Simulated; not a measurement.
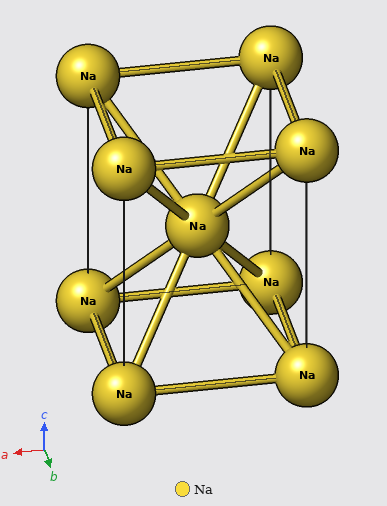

A ball-and-stick picture of a crystal structure, seen from a general direction. The edges of the simulation cell are marked.

Input for the calculation:
```yaml
crystal:
  lattice:
    - [3.7508137624, 0.0, 0.0]
    - [0.0, 3.7508137624, 0.0]
    - [0.0, 0.0, 5.2577866877]
  atoms:
    - { symbol: Na, position: [0.0, 0.0, 0.0] }
    - { symbol: Na, position: [0.5, 0.5, 0.5] }
basis:
  ecutwfc: 420
kpoints:
  mp_grid: { grid: [12, 12, 8] }
hamiltonian:
  xc: pbe
scf:
  occupations: { method: gaussian, width: 0.1 }
output:
  forces: true
  stress: true
  eigenvalues: true
```

Setup: unnamed code, DFT PBE, scalar-relativistic, plane waves, PAW; a 420 eV plane-wave basis, 12×12×8 k-mesh, Gaussian smearing of 0.1 eV, no spin polarisation.

Question: Classify it as metallic or gapped, with the value.

Answer: No gap: in this calculation bands cross the Fermi level.

Question: What is the computed pressure?

Answer: The computed pressure is 0.0 GPa, close to zero.

The model was built from a structure listed in the Materials Project. Earlier steps of the study may have refined or changed the cell and positions. It went into a calculation with the program.

Timing: a run of the PBE single point behind this (2 atoms in its input) took 4.2 s (wall time) on one thread (processor not recorded). The program was a development build.
